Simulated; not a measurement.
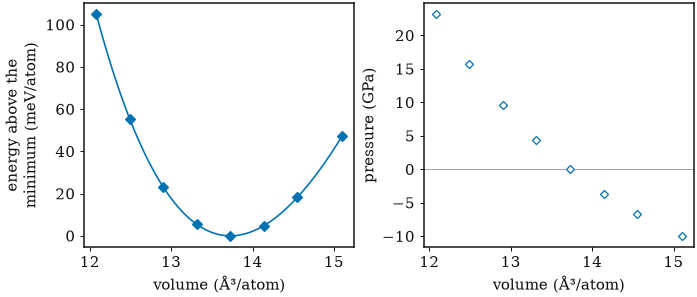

The picture above shows the energy above the minimum and pressure against volume for NiGe, space group Pnma (No. 62).

Starting cell:
```cif
data_structure
_symmetry_space_group_name_H-M 'P 1'
_symmetry_Int_Tables_number 1
_cell_length_a 5.3931
_cell_length_b 3.4833
_cell_length_c 5.8461
_cell_angle_alpha 90.000
_cell_angle_beta 90.000
_cell_angle_gamma 90.000
_cell_volume 109.82
loop_
_atom_site_label
_atom_site_type_symbol
_atom_site_fract_x
_atom_site_fract_y
_atom_site_fract_z
_atom_site_occupancy
Ni1 Ni 0.99433 0.75000 0.19059 1
Ni2 Ni 0.00567 0.25000 0.80941 1
Ni3 Ni 0.50567 0.25000 0.69059 1
Ni4 Ni 0.49433 0.75000 0.30941 1
Ge1 Ge 0.80997 0.75000 0.58749 1
Ge2 Ge 0.19003 0.25000 0.41251 1
Ge3 Ge 0.69003 0.25000 0.08749 1
Ge4 Ge 0.30997 0.75000 0.91251 1
```

Method: third-order Birch-Murnaghan fit to density functional energies at scaled volumes of the given relaxed cell, shape and atoms relaxed at each volume (as far as symmetry leaves them free); energies count from the fitted minimum; plane waves with PAW datasets, Γ-centred k mesh. Level: PBE, no spin polarisation.

- wave cutoff: 420 eV
- k mesh: 8×12×8
- occupations: Gaussian
- smearing width: 0.1 eV

### How stiff is the solid, and where is its volume at rest?

A third-order Birch–Murnaghan fit gives V0 = 13.73 Å³/atom, B0 = 133 GPa and B′ = 4.8.

### What does the pressure do across the range?

It falls from 23.12 GPa at volume 12.081 Å³/atom to −9.95 GPa at 15.101 Å³/atom, and changes sign near 13.73 Å³/atom.

### Is there a gap?

No, the levels on the k mesh show a metal at every point.

Keep in mind: no spin polarisation, a magnetic state may lie lower.

Wall times with 8 atoms in the input, where recorded: PBE fixed-volume relaxation (7 runs), 79 s to 2.4 min each; PBE cell relaxation, 2.3 min. They ran on 4 threads of Intel Xeon Platinum 8259CL (Skylake/Cascade Lake). Launch command: `dft run input.yaml --threads 4 --pin off --max-ram 8192MiB --backend cpu --events-out ev --progress --plain --runs-dir out`. Each time covers all that its run computed. The hosts were shared, so the times are rough. The program was a development build.
